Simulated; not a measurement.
# SrTiO₃: geometry relaxation (part 3 of 3)

SrTiO₃ (I4/mcm, 10 atoms in the cell); DFT r2SCAN+U, scalar-relativistic, plane waves, PAW, Ueff = 4 eV on Ti d, no spin polarisation; cutoff 500 eV, 6×6×6 k-mesh, Gaussian smearing of 0.02 eV. The structure derives from an entry of the Crystallography Open Database.

**Output, continued**
```
  k-point 1: bands = ["-50.1546", "-50.1517", "-25.3288", "-25.3277", "-25.3109", "-25.2860", "-25.2714", "-25.2674", "-24.0012", "-23.9497", "-8.7433", "-7.7929", "-7.6856", "-7.6333", "-7.5683", "-7.5531", "-5.5662", "-5.5018", "-5.3801", "-5.3689", "-5.3590", "-5.2398", "4.9509", "5.4256", "5.8144", "5.9370", "6.2592", "6.2986", "6.3676", "6.6919", "6.7175", "8.1873", "8.2281", "8.2374", "8.5316", "9.1069", "9.1070", "9.2709", "9.3062", "9.6109", "12.5059", "12.9128", "12.9325", "13.9542", "14.4077", "14.4163", "14.5524", "14.7755", "16.1417", "16.4892"]
  k-point 2: bands = ["-50.1536", "-50.1520", "-25.3303", "-25.3293", "-25.3218", "-25.2791", "-25.2701", "-25.2661", "-23.9851", "-23.9528", "-8.7987", "-7.9280", "-7.8310", "-7.7463", "-7.6555", "-7.5673", "-5.3939", "-5.3526", "-5.3359", "-5.2407", "-5.1321", "-5.0126", "4.9741", "5.4150", "5.4954", "5.5827", "6.6863", "6.6880", "6.6890", "6.7097", "7.0231", "7.5685", "7.7282", "7.7751", "7.7993", "8.5909", "8.6571", "8.9202", "8.9210", "9.5859", "12.5616", "13.6763", "13.6895", "13.8990", "14.1520", "14.2675", "14.4698", "15.8001", "15.8825", "17.1320"]
  k-point 29: bands = ["-50.1529", "-50.1518", "-25.3409", "-25.3299", "-25.3299", "-25.2670", "-25.2656", "-25.2656", "-23.9775", "-23.9545", "-8.8800", "-8.0519", "-7.8130", "-7.8130", "-7.6613", "-7.4895", "-5.3553", "-5.3553", "-5.2880", "-5.1215", "-5.1215", "-4.8524", "5.0028", "5.2197", "5.2574", "5.4058", "6.7091", "6.7091", "7.0161", "7.0161", "7.2062", "7.5428", "7.5428", "7.7311", "7.7529", "8.1082", "8.1082", "8.9058", "8.9058", "9.5410", "12.6153", "13.9033", "13.9511", "13.9511", "14.1371", "14.1371", "14.5389", "14.9903", "16.2781", "17.4620"]
Occupation matrices written to [file]
--- Relaxed structure (9 steps of the walk, 8 accepted, 1 SCFs on fresh bases) ---
  F+E_penalty+E_count = -15542.69359222 eV   max|allowed force component| = 1.382e-4 eV/Å   (the final SCF, on the basis selected at the relaxed cell)
  cell:  # Å, volume = 120.0752 Å³
    - [-2.7634523506000455, 2.7634523506000455, 3.930876357648999]
    - [2.7634523506000455, -2.7634523506000455, 3.930876357648999]
    - [2.7634523506000455, 2.7634523506000455, -3.930876357648999]
  atoms:
    - { symbol: Sr, position: [0.7500000000000001, 0.24999999999999997, 0.5000000000000001] }
    - { symbol: Sr, position: [0.24999999999999997, 0.7500000000000001, 0.5000000000000001] }
    - { symbol: Ti, position: [1.5345267547426863e-19, 3.864396020600912e-34, 1.5345267547426896e-19] }
    - { symbol: Ti, position: [0.5, 0.5, 1.5345267547426875e-19] }
    - { symbol: O, position: [0.25, 0.25, 1.5345267547426853e-19] }
    - { symbol: O, position: [0.75, 0.75, 1.5345267547426858e-19] }
    - { symbol: O, position: [0.7263191146790181, 0.22631911467901802, 0.952638229358036] }
    - { symbol: O, position: [0.2263191146790179, 0.2736808853209822, 0.5] }
    - { symbol: O, position: [0.2736808853209821, 0.7736808853209821, 0.04736177064196423] }
    - { symbol: O, position: [0.7736808853209822, 0.7263191146790179, 0.5000000000000001] }
```

**Trajectory as extended XYZ (Å, eV, eV/Å), 10 frames, from step=1 to step=10**
```
10
Lattice="-2.7555 2.7555 3.8980 2.7555 -2.7555 3.8980 2.7555 2.7555 -3.8980" Properties=species:S:1:pos:R:3:forces:R:3 step=1 energy=-15542.66358 pressure_GPa=3.06
Sr    0.0000    2.7555    1.9490    0.0000   0.0000   0.0000
Sr    2.7555    0.0000    1.9490    0.0000   0.0000   0.0000
Ti    0.0000    0.0000    0.0000    0.0000   0.0000   0.0000
Ti    0.0000    0.0000    3.8980    0.0000   0.0000   0.0000
O     0.0000    0.0000    1.9490    0.0000   0.0000   0.0000
O     0.0000    0.0000    5.8470    0.0000   0.0000   0.0000
O     1.3507    4.1062    0.0000   -0.0120  -0.0120   0.0000
O     1.4048    1.3507    0.0000    0.0120  -0.0120   0.0000
O     1.4048   -1.3507    3.8980    0.0120   0.0120   0.0000
O     1.3507    1.4048    3.8980   -0.0120   0.0120   0.0000
10
Lattice="-2.7693 2.7693 3.9176 2.7693 -2.7693 3.9176 2.7693 2.7693 -3.9176" Properties=species:S:1:pos:R:3:forces:R:3 step=2 energy=-15542.68067 pressure_GPa=0.16
Sr    0.0000    2.7693    1.9588    0.0000   0.0000   0.0000
Sr    2.7693    0.0000    1.9588    0.0000   0.0000   0.0000
Ti    0.0000    0.0000    0.0000    0.0000   0.0000   0.0000
Ti    0.0000    0.0000    3.9176    0.0000   0.0000   0.0000
O     0.0000    0.0000    1.9588    0.0000   0.0000   0.0000
O     0.0000    0.0000    5.8764    0.0000   0.0000   0.0000
O     1.3561    4.1255    0.0000   -0.0108  -0.0108   0.0000
O     1.4132    1.3561    0.0000    0.0108  -0.0108   0.0000
O     1.4132   -1.3561    3.9176    0.0108   0.0108   0.0000
O     1.3561    1.4132    3.9176   -0.0108   0.0108   0.0000
10
Lattice="-2.7701 2.7701 3.9188 2.7701 -2.7701 3.9188 2.7701 2.7701 -3.9188" Properties=species:S:1:pos:R:3:forces:R:3 step=3 energy=-15542.68088 pressure_GPa=-0.01
Sr    0.0000    2.7701    1.9594    0.0000   0.0000   0.0000
Sr    2.7701    0.0000    1.9594    0.0000   0.0000   0.0000
Ti    0.0000    0.0000    0.0000    0.0000   0.0000   0.0000
Ti    0.0000    0.0000    3.9188    0.0000   0.0000   0.0000
O     0.0000    0.0000    1.9594    0.0000   0.0000   0.0000
O     0.0000    0.0000    5.8782    0.0000   0.0000   0.0000
O     1.3542    4.1243    0.0000   -0.0115  -0.0115   0.0000
O     1.4159    1.3542    0.0000    0.0115  -0.0115   0.0000
O     1.4159   -1.3542    3.9188    0.0115   0.0115   0.0000
O     1.3542    1.4159    3.9188   -0.0115   0.0115   0.0000
10
Lattice="-2.7721 2.7721 3.9226 2.7721 -2.7721 3.9226 2.7721 2.7721 -3.9226" Properties=species:S:1:pos:R:3:forces:R:3 step=4 energy=-15542.68225 pressure_GPa=-0.49
Sr    0.0000    2.7721    1.9613    0.0000   0.0000   0.0000
Sr    2.7721    0.0000    1.9613    0.0000   0.0000   0.0000
Ti    0.0000    0.0000    0.0000    0.0000   0.0000   0.0000
Ti    0.0000    0.0000    3.9226    0.0000   0.0000   0.0000
O     0.0000    0.0000    1.9613    0.0000   0.0000   0.0000
O     0.0000    0.0000    5.8839    0.0000   0.0000   0.0000
O     1.3376    4.1098    0.0000   -0.0159  -0.0159   0.0000
O     1.4345    1.3376    0.0000    0.0159  -0.0159   0.0000
O     1.4345   -1.3376    3.9226    0.0159   0.0159   0.0000
O     1.3376    1.4345    3.9226   -0.0159   0.0159   0.0000
10
Lattice="-2.7708 2.7708 3.9238 2.7708 -2.7708 3.9238 2.7708 2.7708 -3.9238" Properties=species:S:1:pos:R:3:forces:R:3 step=5 energy=-15542.68425 pressure_GPa=-0.39
Sr    0.0000    2.7708    1.9619    0.0000   0.0000   0.0000
Sr    2.7708    0.0000    1.9619    0.0000   0.0000   0.0000
Ti    0.0000    0.0000    0.0000    0.0000   0.0000   0.0000
Ti    0.0000    0.0000    3.9238    0.0000   0.0000   0.0000
O     0.0000    0.0000    1.9619    0.0000   0.0000   0.0000
O     0.0000    0.0000    5.8857    0.0000   0.0000   0.0000
O     1.3243    4.0951    0.0000   -0.0184  -0.0184   0.0000
O     1.4465    1.3243    0.0000    0.0184  -0.0184   0.0000
O     1.4465   -1.3243    3.9238    0.0184   0.0184   0.0000
O     1.3243    1.4465    3.9238   -0.0184   0.0184   0.0000
10
Lattice="-2.7691 2.7691 3.9255 2.7691 -2.7691 3.9255 2.7691 2.7691 -3.9255" Properties=species:S:1:pos:R:3:forces:R:3 step=6 energy=-15542.68692 pressure_GPa=-0.29
Sr    0.0000    2.7691    1.9627    0.0000   0.0000   0.0000
Sr    2.7691    0.0000    1.9627    0.0000   0.0000   0.0000
Ti    0.0000    0.0000    0.0000    0.0000   0.0000   0.0000
Ti    0.0000    0.0000    3.9255    0.0000   0.0000   0.0000
O     0.0000    0.0000    1.9627    0.0000   0.0000   0.0000
O     0.0000    0.0000    5.8882    0.0000   0.0000   0.0000
O     1.3073    4.0765    0.0000   -0.0195  -0.0195   0.0000
O     1.4618    1.3073    0.0000    0.0195  -0.0195   0.0000
O     1.4618   -1.3073    3.9255    0.0195   0.0195   0.0000
O     1.3073    1.4618    3.9255   -0.0195   0.0195   0.0000
10
Lattice="-2.7787 2.7787 3.9472 2.7787 -2.7787 3.9472 2.7787 2.7787 -3.9472" Properties=species:S:1:pos:R:3:forces:R:3 step=7 energy=-15542.62889 pressure_GPa=-3.14 accepted=F
Sr    0.0000    2.7787    1.9736    0.0000   0.0000   0.0000
Sr    2.7787    0.0000    1.9736    0.0000   0.0000   0.0000
Ti    0.0000    0.0000    0.0000    0.0000   0.0000   0.0000
Ti    0.0000    0.0000    3.9472    0.0000   0.0000   0.0000
O     0.0000    0.0000    1.9736    0.0000   0.0000   0.0000
O     0.0000    0.0000    5.9208    0.0000   0.0000   0.0000
O     1.1742    3.9529    0.0000    0.1585   0.1585   0.0000
O     1.6045    1.1742    0.0000   -0.1585   0.1585   0.0000
O     1.6045   -1.1742    3.9472   -0.1585  -0.1585   0.0000
O     1.1742    1.6045    3.9472    0.1585  -0.1585   0.0000
10
Lattice="-2.7639 2.7639 3.9305 2.7639 -2.7639 3.9305 2.7639 2.7639 -3.9305" Properties=species:S:1:pos:R:3:forces:R:3 step=8 energy=-15542.69269 pressure_GPa=-0.01
Sr    0.0000    2.7639    1.9652    0.0000   0.0000   0.0000
Sr    2.7639    0.0000    1.9652    0.0000   0.0000   0.0000
Ti    0.0000    0.0000    0.0000    0.0000   0.0000   0.0000
Ti    0.0000    0.0000    3.9305    0.0000   0.0000   0.0000
O     0.0000    0.0000    1.9652    0.0000   0.0000   0.0000
O     0.0000    0.0000    5.8957    0.0000   0.0000   0.0000
O     1.2586    4.0225    0.0000   -0.0055  -0.0055   0.0000
O     1.5054    1.2586    0.0000    0.0055  -0.0055   0.0000
O     1.5054   -1.2586    3.9305    0.0055   0.0055   0.0000
O     1.2586    1.5054    3.9305   -0.0055   0.0055   0.0000
10
Lattice="-2.7635 2.7635 3.9309 2.7635 -2.7635 3.9309 2.7635 2.7635 -3.9309" Properties=species:S:1:pos:R:3:forces:R:3 step=9 energy=-15542.69287 pressure_GPa=-0.00
Sr    0.0000    2.7635    1.9654    0.0000   0.0000   0.0000
Sr    2.7635    0.0000    1.9654    0.0000   0.0000   0.0000
Ti    0.0000    0.0000    0.0000    0.0000   0.0000   0.0000
Ti    0.0000    0.0000    3.9309    0.0000   0.0000   0.0000
O     0.0000    0.0000    1.9654    0.0000   0.0000   0.0000
O     0.0000    0.0000    5.8963    0.0000   0.0000   0.0000
O     1.2508    4.0143    0.0000    0.0002   0.0002   0.0000
O     1.5126    1.2508    0.0000   -0.0002   0.0002   0.0000
O     1.5126   -1.2508    3.9309   -0.0002  -0.0002   0.0000
O     1.2508    1.5126    3.9309    0.0002  -0.0002   0.0000
10
Lattice="-2.7635 2.7635 3.9309 2.7635 -2.7635 3.9309 2.7635 2.7635 -3.9309" Properties=species:S:1:pos:R:3:forces:R:3 step=10 energy=-15542.69359 pressure_GPa=-0.01
Sr    0.0000    2.7635    1.9654    0.0000   0.0000   0.0000
Sr    2.7635    0.0000    1.9654    0.0000   0.0000   0.0000
Ti    0.0000    0.0000    0.0000    0.0000   0.0000   0.0000
Ti    0.0000    0.0000    3.9309    0.0000   0.0000   0.0000
O     0.0000    0.0000    1.9654    0.0000   0.0000   0.0000
O     0.0000    0.0000    5.8963    0.0000   0.0000   0.0000
O     1.2508    4.0143    0.0000    0.0001   0.0001   0.0000
O     1.5126    1.2508    0.0000   -0.0001   0.0001   0.0000
O     1.5126   -1.2508    3.9309   -0.0001  -0.0001   0.0000
O     1.2508    1.5126    3.9309    0.0001  -0.0001   0.0000
```

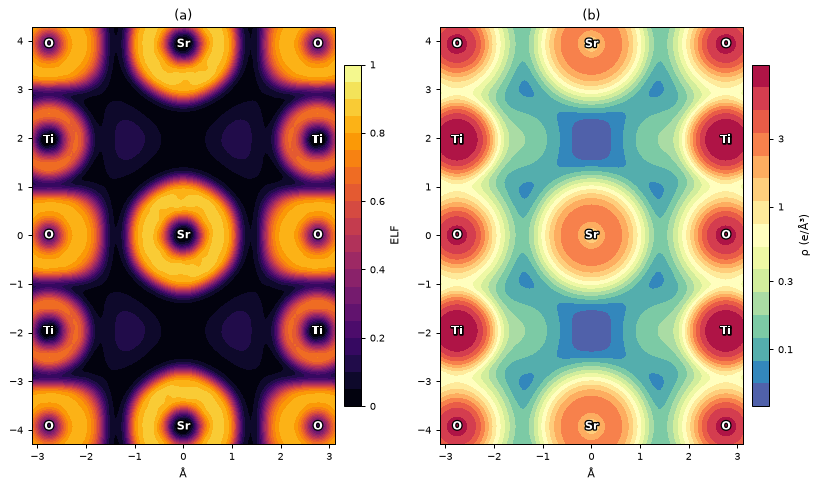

Fig. 1: (a) electron localisation function; (b) valence electron density on the (100) plane of the conventional cell. The section cuts through Sr, Ti and O sites. Ti–O (1.97 Å): ρ is about 0.69 e/Å³ halfway; the ELF is about 0.20 at the midpoint. Sr–O (2.76 Å): ρ is about 0.14 e/Å³ halfway; the ELF is about 0.05 at the midpoint, which marks ionic bonding with no shared pair. Away from the nuclei the density in this plane falls to 0.04 e/Å³ at its lowest. The strong features right at Sr and Ti lie inside the PAW spheres (semicore, d or f shells) and say nothing about bonding. The plotted fields are those of the smooth pseudo-waves, so they aren't physical inside the PAW spheres.

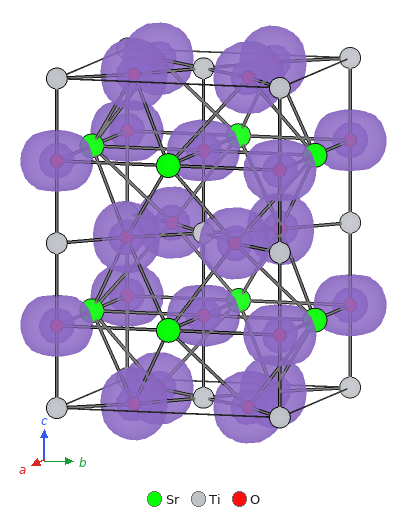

Fig. 2: Isosurface of the ELF at 0.75 (purple), seen slightly off an axis. Core shells and regions of very low density are left out. Sticks mark near contacts. The outline is the cell set on symmetry axes. Values along some short contacts: Ti–O (1.96 Å): the ELF is about 0.20 at the midpoint.

The run was set up as follows.

**Input file**
```yaml
crystal:
  lattice:
    - [-2.7555, 2.7555, 3.898]
    - [2.7555, -2.7555, 3.898]
    - [2.7555, 2.7555, -3.898]
  atoms:
    - { symbol: Sr, position: [0.75, 0.25, 0.5] }
    - { symbol: Sr, position: [0.25, 0.75, 0.5] }
    - { symbol: Ti, position: [0.0, 0.0, 0.0] }
    - { symbol: Ti, position: [0.5, 0.5, 0.0] }
    - { symbol: O, position: [0.25, 0.25, 0.0] }
    - { symbol: O, position: [0.75, 0.75, 0.0] }
    - { symbol: O, position: [0.7451, 0.2451, 0.9902] }
    - { symbol: O, position: [0.2451, 0.2549, 0.5] }
    - { symbol: O, position: [0.2549, 0.7549, 0.0098] }
    - { symbol: O, position: [0.7549, 0.7451, 0.5] }
basis:
  ecutwfc: 500
kpoints:
  mp_grid: { grid: [6, 6, 6] }
hamiltonian:
  xc: r2scan
  hubbard: { sites: [{ species: Ti, l: d, u_eff: 4.0 }] }
scf:
  occupations: { method: gaussian, width: 0.02 }
output:
  forces: true
  stress: true
  eigenvalues: true
  write_density: true
  write_potential: true
  elf: true
  volumetric_format: npy
relax:
  adjacent_minimum: "off"
  f_tol: 0.005
  max_steps: 80
  cell: { stress_tol: 0.05 }
```

Command:
```bash
dft run input.yaml --threads 2 --pin off --max-ram 5120MiB --backend cpu --events-out ev --progress --plain --runs-dir out
```

**Key numbers**

```json
{"quantity": "outcome", "value": "converged"}
{"quantity": "space group (tolerance 0.01 Å)", "value": "I4/mcm (140)"}
{"quantity": "electrons treated", "value": "80"}
{"quantity": "free energy", "value": "−15542.6936 eV"}
{"quantity": "Fermi energy", "value": "11.047 eV"}
{"quantity": "gap on the k-point mesh", "value": "2.87 eV"}
{"quantity": "pressure", "value": "−0.01 GPa"}
{"quantity": "final volume", "value": "120.08 Å³"}
{"quantity": "largest force (length of the vector) at the end", "value": "under 0.001 eV/Å"}
{"quantity": "final cell", "value": "a = 5.543 Å, b = 5.543 Å, c = 5.543 Å, α = 120.19°, β = 120.19°, γ = 89.67°"}
{"quantity": "hardware", "value": "2 threads of Intel Xeon @ 2.50GHz (Skylake/Cascade Lake), 192 GiB of memory available, shared host"}
{"quantity": "wall time", "value": "3.9 min (CPU time 7.3 min)"}
{"quantity": "peak memory", "value": "1.2 GiB"}
```
